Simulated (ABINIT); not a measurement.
Run report: AlN, band-structure run (part 4 of 4)

The same run, continued: AlN (4 atoms in the cell); Kohn-Sham DFT of a periodic cell, rPW86PBE, JTH PAW PBE v2.0, no spin polarisation (ABINIT 10.8.3); cutoff 680.28 eV, 10×10×6 k-mesh, fermi-dirac of 0.05 eV. The structure derives from an entry of the Crystallography Open Database.

Geometry of the input (Å; fractional positions):
```
3.1130  0.0000  0.0000
-1.5565  2.6959  0.0000
0.0000  0.0000  4.9810
Al 0.6667  0.3333  0.5000
Al 0.3333  0.6667  0.0000
N  0.6667  0.3333  0.8800
N  0.3333  0.6667  0.3800
```

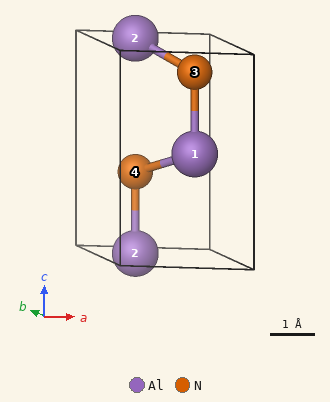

Figure 1. The structure as given in the input (ball-and-stick view of the cell of the calculation, seen slightly off an axis; atoms are numbered from 1 in the order of the input).

Output, continued
```
--- !ResultsGS
iteration_state: {dtset: 2, }
comment   : Summary of ground state results
lattice_vectors:
- [  5.8827174,   0.0000000,   0.0000000, ]
- [ -2.9413587,   5.0945827,   0.0000000, ]
- [  0.0000000,   0.0000000,   9.4127258, ]
lattice_lengths: [   5.88272,    5.88272,    9.41273, ]
lattice_angles: [ 90.000,  90.000, 120.000, ] # degrees, (23, 13, 12)
lattice_volume:   2.8209930E+02
convergence: {deltae:  0.000E+00, res2:  0.000E+00, residm:  9.986E-13, diffor:  0.000E+00, }
etotal    :  -2.45790485E+01
entropy   :   0.00000000E+00
fermie    :   3.33241317E-01
cartesian_stress_tensor: null
pressure_GPa: null
xred      :
- [  6.6667E-01,   3.3333E-01,   5.0000E-01, Al]
- [  3.3333E-01,   6.6667E-01,   0.0000E+00, Al]
- [  6.6667E-01,   3.3333E-01,   8.8000E-01,  N]
- [  3.3333E-01,   6.6667E-01,   3.8000E-01,  N]
cartesian_forces: null
force_length_stats: {min: null, max: null, mean: null, }
...

 Integrated electronic density in atomic spheres:
 ------------------------------------------------
 Atom  Sphere_radius  Integrated_density
    1        1.90363          0.90767877
    2        1.90363          0.90767877
    3        1.20497          2.65455630
    4        1.20497          2.65455630

================================================================================

 ----iterations are completed or convergence reached----

 Mean square residual over all n,k,spin=   40.416E-14; max=  99.860E-14
 reduced coordinates (array xred) for    4 atoms
       0.666666666667      0.333333333333      0.500000000000
       0.333333333333      0.666666666667      0.000000000000
       0.666666666667      0.333333333333      0.880000000000
       0.333333333333      0.666666666667      0.380000000000

 cartesian coordinates (angstrom) at end:
    1      1.55649999895463     0.89864569340626     2.49049999832074
    2     -0.00000000000000     1.79729138681251     0.00000000000000
    3      1.55649999895463     0.89864569340626     4.38327999704451
    4     -0.00000000000000     1.79729138681251     1.89277999872377
 length scales=  5.882717426000  5.882717426000  9.412725826800 bohr
              =  3.112999997909  3.112999997909  4.980999996641 angstroms
 Eigenvalues (hartree) for nkpt=  56  k points:
 kpt#   1, nband= 16, wtk=  1.00000, kpt=  0.0000  0.0000  0.0000 (reduced coord)
  -0.28677   -0.20885    0.05243    0.23839    0.23839    0.26238    0.26238    0.26883
   0.42983    0.51707    0.66453    0.68258    0.68258    0.75315    0.75460    0.75460
 kpt#   2, nband= 16, wtk=  1.00000, kpt=  0.0556  0.0000  0.0000 (reduced coord)
  -0.28533   -0.20802    0.05413    0.23158    0.23644    0.25534    0.26218    0.26826
   0.43694    0.52334    0.65867    0.67225    0.68674    0.74906    0.75560    0.75650
 kpt#   3, nband= 16, wtk=  1.00000, kpt=  0.1111  0.0000  0.0000 (reduced coord)
  -0.28108   -0.20566    0.05919    0.21301    0.23127    0.23797    0.26129    0.26625
   0.45453    0.53925    0.64138    0.65024    0.69874    0.73686    0.75152    0.75627
 kpt#   4, nband= 16, wtk=  1.00000, kpt=  0.1667  0.0000  0.0000 (reduced coord)
  -0.27417   -0.20204    0.06749    0.18720    0.21581    0.22421    0.25933    0.26254
   0.47599    0.55607    0.61409    0.63339    0.71588    0.72583    0.72920    0.74537
 kpt#   5, nband= 16, wtk=  1.00000, kpt=  0.2222  0.0000  0.0000 (reduced coord)
  -0.26493   -0.19769    0.07879    0.15878    0.19227    0.21651    0.25644    0.25674
   0.49541    0.55961    0.58477    0.63462    0.70890    0.71859    0.71877    0.75017
 kpt#   6, nband= 16, wtk=  1.00000, kpt=  0.2778  0.0000  0.0000 (reduced coord)
  -0.25386   -0.19336    0.09267    0.13125    0.16949    0.20911    0.24841    0.25307
   0.50625    0.54582    0.56630    0.64759    0.69970    0.70486    0.71527    0.77573
 kpt#   7, nband= 16, wtk=  1.00000, kpt=  0.3333  0.0000  0.0000 (reduced coord)
  -0.24171   -0.19001    0.10561    0.11003    0.14921    0.20272    0.23743    0.24977
   0.50471    0.52393    0.56595    0.65249    0.69223    0.70730    0.71646    0.80217
 kpt#   8, nband= 16, wtk=  1.00000, kpt=  0.3889  0.0000  0.0000 (reduced coord)
  -0.22969   -0.18857    0.08808    0.12496    0.13358    0.19783    0.22437    0.24704
   0.49763    0.50602    0.57039    0.65218    0.68282    0.71307    0.72958    0.82386
 kpt#   9, nband= 16, wtk=  1.00000, kpt=  0.4444  0.0000  0.0000 (reduced coord)
  -0.21979   -0.18925    0.07627    0.12183    0.14107    0.19478    0.21158    0.24525
   0.49181    0.49484    0.57316    0.65266    0.67707    0.71561    0.74228    0.83254
 kpt#  10, nband= 16, wtk=  1.00000, kpt=  0.5000  0.0000  0.0000 (reduced coord)
  -0.21556   -0.19019    0.07223    0.11824    0.14791    0.19374    0.20536    0.24463
   0.48977    0.49097    0.57391    0.65318    0.67514    0.71674    0.74677    0.83025
 kpt#  11, nband= 16, wtk=  1.00000, kpt=  0.4667  0.0667  0.0000 (reduced coord)
  -0.21457   -0.19009    0.07383    0.11950    0.14941    0.18712    0.20492    0.23879
   0.48995    0.49922    0.57835    0.65184    0.67239    0.71584    0.74769    0.83634
 kpt#  12, nband= 16, wtk=  1.00000, kpt=  0.4333  0.1333  0.0000 (reduced coord)
  -0.21171   -0.18997    0.07848    0.12307    0.15387    0.17053    0.20330    0.22372
   0.48516    0.52352    0.59120    0.64800    0.66894    0.71321    0.74950    0.82150
 kpt#  13, nband= 16, wtk=  1.00000, kpt=  0.4000  0.2000  0.0000 (reduced coord)
  -0.20729   -0.19038    0.08557    0.12812    0.15069    0.16118    0.19936    0.20507
   0.47654    0.55309    0.60817    0.64240    0.67153    0.70896    0.75151    0.80646
 kpt#  14, nband= 16, wtk=  1.00000, kpt=  0.3667  0.2667  0.0000 (reduced coord)
  -0.20186   -0.19215    0.09315    0.13237    0.13496    0.17090    0.18778    0.19352
   0.46825    0.57602    0.62235    0.63665    0.68144    0.70270    0.75420    0.80013
 kpt#  15, nband= 16, wtk=  1.00000, kpt=  0.3333  0.3333  0.0000 (reduced coord)
  -0.19620   -0.19620    0.09638    0.13145    0.13145    0.18144    0.18271    0.18271
   0.46480    0.58352    0.63117    0.63117    0.69334    0.69334    0.75672    0.81015
 kpt#  16, nband= 16, wtk=  1.00000, kpt=  0.3030  0.3030  0.0000 (reduced coord)
  -0.20242   -0.19168    0.09581    0.12602    0.14010    0.16960    0.18591    0.19472
   0.46803    0.57959    0.62356    0.63520    0.68311    0.70194    0.75054    0.80153
 kpt#  17, nband= 16, wtk=  1.00000, kpt=  0.2727  0.2727  0.0000 (reduced coord)
  -0.21110   -0.18850    0.09815    0.12144    0.15397    0.15409    0.19584    0.20738
   0.47775    0.57149    0.61232    0.63587    0.67412    0.70899    0.73340    0.80645
 kpt#  18, nband= 16, wtk=  1.00000, kpt=  0.2424  0.2424  0.0000 (reduced coord)
  -0.22175   -0.18721    0.10594    0.12115    0.13746    0.16972    0.20792    0.22004
   0.49342    0.56197    0.59970    0.63327    0.66859    0.71335    0.71769    0.81294
 kpt#  19, nband= 16, wtk=  1.00000, kpt=  0.2121  0.2121  0.0000 (reduced coord)
  -0.23355   -0.18800    0.11889    0.11925    0.12841    0.18574    0.22037    0.23201
   0.51405    0.55047    0.59003    0.62676    0.66776    0.70164    0.72332    0.81231
 kpt#  20, nband= 16, wtk=  1.00000, kpt=  0.1818  0.1818  0.0000 (reduced coord)
  -0.24558   -0.19059    0.10333    0.13735    0.13926    0.20090    0.23209    0.24265
   0.53509    0.53838    0.58774    0.61528    0.67235    0.69769    0.72962    0.79991
 kpt#  21, nband= 16, wtk=  1.00000, kpt=  0.1515  0.1515  0.0000 (reduced coord)
  -0.25700   -0.19438    0.08869    0.15567    0.15914    0.21431    0.24231    0.25151
   0.51611    0.56461    0.59408    0.59971    0.68264    0.70315    0.73451    0.77822
 kpt#  22, nband= 16, wtk=  1.00000, kpt=  0.1212  0.1212  0.0000 (reduced coord)
  -0.26714   -0.19865    0.07607    0.17563    0.18324    0.22548    0.25055    0.25838
   0.49501    0.57594    0.59688    0.60812    0.69846    0.71521    0.73313    0.76018
 kpt#  23, nband= 16, wtk=  1.00000, kpt=  0.0909  0.0909  0.0000 (reduced coord)
  -0.27549   -0.20271    0.06590    0.19707    0.20757    0.23459    0.25658    0.26332
   0.47313    0.55703    0.62173    0.62833    0.71458    0.71882    0.73103    0.76428
 kpt#  24, nband= 16, wtk=  1.00000, kpt=  0.0606  0.0606  0.0000 (reduced coord)
  -0.28168   -0.20599    0.05847    0.21724    0.22750    0.24387    0.26039    0.26656
   0.45236    0.53750    0.64418    0.65191    0.69747    0.74050    0.74206    0.76838
 kpt#  25, nband= 16, wtk=  1.00000, kpt=  0.0303  0.0303  0.0000 (reduced coord)
  -0.28549   -0.20811    0.05395    0.23247    0.23641    0.25623    0.26210    0.26833
   0.43621    0.52269    0.65929    0.67324    0.68633    0.75074    0.75257    0.75791
 kpt#  26, nband= 16, wtk=  1.00000, kpt=  0.0000  0.0000  0.0000 (reduced coord)
  -0.28677   -0.20885    0.05243    0.23839    0.23839    0.26238    0.26238    0.26883
   0.42983    0.51707    0.66453    0.68258    0.68258    0.75315    0.75460    0.75460
 kpt#  27, nband= 16, wtk=  1.00000, kpt=  0.0000  0.0000  0.1000 (reduced coord)
  -0.28537   -0.21165    0.05739    0.23895    0.23895    0.26058    0.26176    0.26176
   0.43672    0.51807    0.66201    0.68202    0.68202    0.74119    0.74904    0.74904
 kpt#  28, nband= 16, wtk=  1.00000, kpt=  0.0000  0.0000  0.2000 (reduced coord)
  -0.28121   -0.21934    0.07148    0.23938    0.24057    0.24057    0.25997    0.25997
   0.45373    0.52046    0.65566    0.68132    0.68132    0.71684    0.73574    0.73574
 kpt#  29, nband= 16, wtk=  1.00000, kpt=  0.0000  0.0000  0.3000 (reduced coord)
  -0.27446   -0.23019    0.09283    0.21128    0.24312    0.24312    0.25721    0.25721
   0.47466    0.52224    0.64896    0.68235    0.68235    0.69108    0.72017    0.72017
 kpt#  30, nband= 16, wtk=  1.00000, kpt=  0.0000  0.0000  0.4000 (reduced coord)
  -0.26539   -0.24239    0.11933    0.18035    0.24637    0.24637    0.25379    0.25379
   0.49488    0.52004    0.64679    0.66877    0.68649    0.68649    0.70580    0.70580
 kpt#  31, nband= 16, wtk=  1.00000, kpt=  0.0000  0.0000  0.5000 (reduced coord)
  -0.25446   -0.25446    0.14908    0.14908    0.25004    0.25004    0.25004    0.25004
   0.51089    0.51089    0.65322    0.65322    0.69433    0.69433    0.69433    0.69433
 kpt#  32, nband= 16, wtk=  1.00000, kpt=  0.0556  0.0000  0.5000 (reduced coord)
  -0.25322   -0.25322    0.14878    0.14878    0.24558    0.24558    0.24887    0.24887
   0.51500    0.51500    0.64368    0.64368    0.69779    0.69779    0.69893    0.69893
 kpt#  33, nband= 16, wtk=  1.00000, kpt=  0.1111  0.0000  0.5000 (reduced coord)
  -0.24954   -0.24954    0.14718    0.14718    0.23439    0.23439    0.24554    0.24554
   0.52405    0.52405    0.62689    0.62689    0.70380    0.70380    0.70755    0.70755
 kpt#  34, nband= 16, wtk=  1.00000, kpt=  0.1667  0.0000  0.5000 (reduced coord)
  -0.24366   -0.24366    0.14223    0.14223    0.22183    0.22183    0.24064    0.24064
   0.52901    0.52901    0.61684    0.61684    0.70349    0.70349    0.72167    0.72167
 kpt#  35, nband= 16, wtk=  1.00000, kpt=  0.2222  0.0000  0.5000 (reduced coord)
  -0.23597   -0.23597    0.13144    0.13144    0.21347    0.21347    0.23491    0.23491
   0.52243    0.52243    0.61919    0.61919    0.69981    0.69981    0.73689    0.73689
 kpt#  36, nband= 16, wtk=  1.00000, kpt=  0.2778  0.0000  0.5000 (reduced coord)
  -0.22711   -0.22711    0.11522    0.11522    0.21118    0.21118    0.22914    0.22914
   0.50855    0.50855    0.62537    0.62537    0.69723    0.69723    0.74934    0.74934
 kpt#  37, nband= 16, wtk=  1.00000, kpt=  0.3333  0.0000  0.5000 (reduced coord)
  -0.21798   -0.21798    0.09719    0.09719    0.21294    0.21294    0.22397    0.22397
   0.49406    0.49406    0.62596    0.62596    0.69889    0.69889    0.75674    0.75674
 kpt#  38, nband= 16, wtk=  1.00000, kpt=  0.3889  0.0000  0.5000 (reduced coord)
  -0.20982   -0.20982    0.08121    0.08121    0.21611    0.21611    0.21992    0.21992
   0.48230    0.48230    0.62150    0.62150    0.70257    0.70257    0.75980    0.75980
 kpt#  39, nband= 16, wtk=  1.00000, kpt=  0.4444  0.0000  0.5000 (reduced coord)
  -0.20406   -0.20406    0.07028    0.07028    0.21736    0.21736    0.21879    0.21879
   0.47477    0.47477    0.61674    0.61674    0.70521    0.70521    0.76058    0.76058
 kpt#  40, nband= 16, wtk=  1.00000, kpt=  0.5000  0.0000  0.5000 (reduced coord)
  -0.20197   -0.20197    0.06639    0.06639    0.21648    0.21648    0.21982    0.21982
   0.47219    0.47219    0.61483    0.61483    0.70607    0.70607    0.76067    0.76067
 kpt#  41, nband= 16, wtk=  1.00000, kpt=  0.4667  0.0667  0.5000 (reduced coord)
  -0.20138   -0.20138    0.06804    0.06804    0.20268    0.20268    0.22768    0.22768
   0.47822    0.47822    0.61749    0.61749    0.69470    0.69470    0.76731    0.76731
 kpt#  42, nband= 16, wtk=  1.00000, kpt=  0.4333  0.1333  0.5000 (reduced coord)
  -0.19975   -0.19975    0.07287    0.07287    0.18192    0.18192    0.23320    0.23320
   0.49367    0.49367    0.61920    0.61920    0.67989    0.67989    0.77497    0.77497
 kpt#  43, nband= 16, wtk=  1.00000, kpt=  0.4000  0.2000  0.5000 (reduced coord)
  -0.19754   -0.19754    0.08036    0.08036    0.15917    0.15917    0.23681    0.23681
   0.51357    0.51357    0.60499    0.60499    0.68531    0.68531    0.77759    0.77759
 kpt#  44, nband= 16, wtk=  1.00000, kpt=  0.3667  0.2667  0.5000 (reduced coord)
  -0.19548   -0.19548    0.08887    0.08887    0.13958    0.13958    0.23912    0.23912
   0.53438    0.53438    0.58133    0.58133    0.70041    0.70041    0.78062    0.78062
 kpt#  45, nband= 16, wtk=  1.00000, kpt=  0.3333  0.3333  0.5000 (reduced coord)
  -0.19456   -0.19456    0.09332    0.09332    0.13100    0.13100    0.23997    0.23997
   0.54994    0.54994    0.56388    0.56388    0.70638    0.70638    0.78485    0.78485
 kpt#  46, nband= 16, wtk=  1.00000, kpt=  0.3030  0.3030  0.5000 (reduced coord)
  -0.19556   -0.19556    0.09077    0.09077    0.13728    0.13728    0.23917    0.23917
   0.53838    0.53838    0.57744    0.57744    0.70328    0.70328    0.77886    0.77886
 kpt#  47, nband= 16, wtk=  1.00000, kpt=  0.2727  0.2727  0.5000 (reduced coord)
  -0.19887   -0.19887    0.08863    0.08863    0.15081    0.15081    0.23670    0.23670
   0.52667    0.52667    0.59515    0.59515    0.69712    0.69712    0.76635    0.76635
 kpt#  48, nband= 16, wtk=  1.00000, kpt=  0.2424  0.2424  0.5000 (reduced coord)
  -0.20453   -0.20453    0.09110    0.09110    0.16677    0.16677    0.23285    0.23285
   0.51986    0.51986    0.61085    0.61085    0.69028    0.69028    0.75591    0.75591
 kpt#  49, nband= 16, wtk=  1.00000, kpt=  0.2121  0.2121  0.5000 (reduced coord)
  -0.21208   -0.21208    0.09867    0.09867    0.18297    0.18297    0.22849    0.22849
   0.51805    0.51805    0.62169    0.62169    0.68447    0.68447    0.75133    0.75133
 kpt#  50, nband= 16, wtk=  1.00000, kpt=  0.1818  0.1818  0.5000 (reduced coord)
  -0.22072   -0.22072    0.11019    0.11019    0.19757    0.19757    0.22537    0.22537
   0.52065    0.52065    0.62426    0.62426    0.68347    0.68347    0.75028    0.75028
 kpt#  51, nband= 16, wtk=  1.00000, kpt=  0.1515  0.1515  0.5000 (reduced coord)
  -0.22955   -0.22955    0.12347    0.12347    0.20826    0.20826    0.22654    0.22654
   0.52621    0.52621    0.61929    0.61929    0.68879    0.68879    0.74618    0.74618
 kpt#  52, nband= 16, wtk=  1.00000, kpt=  0.1212  0.1212  0.5000 (reduced coord)
  -0.23778   -0.23778    0.13550    0.13550    0.21546    0.21546    0.23296    0.23296
   0.53134    0.53134    0.61391    0.61391    0.69651    0.69651    0.73522    0.73522
 kpt#  53, nband= 16, wtk=  1.00000, kpt=  0.0909  0.0909  0.5000 (reduced coord)
  -0.24477   -0.24477    0.14361    0.14361    0.22450    0.22450    0.24020    0.24020
   0.53074    0.53074    0.61622    0.61622    0.70222    0.70222    0.72037    0.72037
 kpt#  54, nband= 16, wtk=  1.00000, kpt=  0.0606  0.0606  0.5000 (reduced coord)
  -0.25006   -0.25006    0.14749    0.14749    0.23604    0.23604    0.24570    0.24570
   0.52325    0.52325    0.62844    0.62844    0.70290    0.70290    0.70679    0.70679
 kpt#  55, nband= 16, wtk=  1.00000, kpt=  0.0303  0.0303  0.5000 (reduced coord)
  -0.25335   -0.25335    0.14881    0.14881    0.24606    0.24606    0.24897    0.24897
   0.51459    0.51459    0.64456    0.64456    0.69741    0.69741    0.69857    0.69857
 kpt#  56, nband= 16, wtk=  1.00000, kpt=  0.0000  0.0000  0.5000 (reduced coord)
  -0.25446   -0.25446    0.14908    0.14908    0.25004    0.25004    0.25004    0.25004
   0.51089    0.51089    0.65322    0.65322    0.69433    0.69433    0.69433    0.69433

== END DATASET(S) ==============================================================
================================================================================

 -outvars: echo values of variables after computation  --------
            acell      5.8827174260E+00  5.8827174260E+00  9.4127258268E+00 Bohr
           etotal1    -2.4579048516E+01
            fcart1     2.2886066321E-29  9.2492935855E-29 -2.2556655537E-03
                      -6.8658198962E-29 -6.6066382754E-29 -2.2556655537E-03
                       2.2886066321E-29 -1.3213276551E-29  2.2556655537E-03
                       2.2886066321E-29 -1.3213276551E-29  2.2556655537E-03
            rprim      1.0000000000E+00  0.0000000000E+00  0.0000000000E+00
                      -5.0000000000E-01  8.6602540380E-01  0.0000000000E+00
                       0.0000000000E+00  0.0000000000E+00  1.0000000000E+00
           strten1    -1.9404044783E-04 -1.9404044782E-04 -2.6644329781E-04
                       0.0000000000E+00  0.0000000000E+00  0.0000000000E+00
           xangst      1.5564999990E+00  8.9864569341E-01  2.4904999983E+00
                      -2.5325496290E-17  1.7972913868E+00  0.0000000000E+00
                       1.5564999990E+00  8.9864569341E-01  4.3832799970E+00
                      -2.5325496290E-17  1.7972913868E+00  1.8927799987E+00
             xred      6.6666666667E-01  3.3333333333E-01  5.0000000000E-01
                       3.3333333333E-01  6.6666666667E-01  0.0000000000E+00
                       6.6666666667E-01  3.3333333333E-01  8.8000000000E-01
                       3.3333333333E-01  6.6666666667E-01  3.8000000000E-01
 Calculation completed.
```

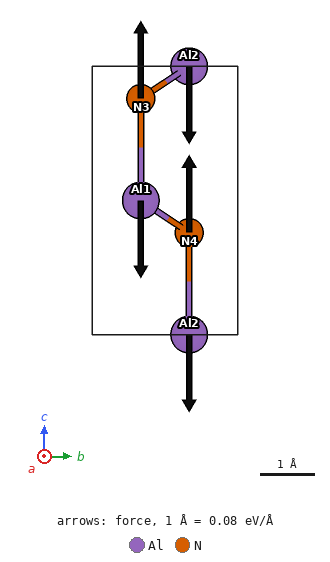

Figure 2. Forces on the atoms as black arrows (ball-and-stick view of the cell of the calculation, along the a axis; atoms are numbered from 1 in the order of the input). The largest act on Al1, Al2 (0.12 eV/Å); N3, N4 (0.12 eV/Å). The geometry is not a stationary point of this energy.

Summary

| quantity | value |
| --- | --- |
| outcome | converged |
| space group (tolerance 0.01 Å) | P6₃mc (186) |
| electrons treated | 16 |
| free energy | −668.8300 eV |
| Fermi energy | 9.068 eV |
| gap on the k-point mesh | 4.38 eV |
| gap on the band path | 4.38 eV |
| pressure | 6.42 GPa |
| largest force (length of the vector) | 0.116 eV/Å |
| wall time | 73 s |
| peak memory | 0.14 GiB |

Notes

The cell is under a pressure of 6.4 GPa at this level, so it is not at its volume of zero pressure.

Hardware: one thread of Arm Neoverse V1. The host was shared with other jobs.
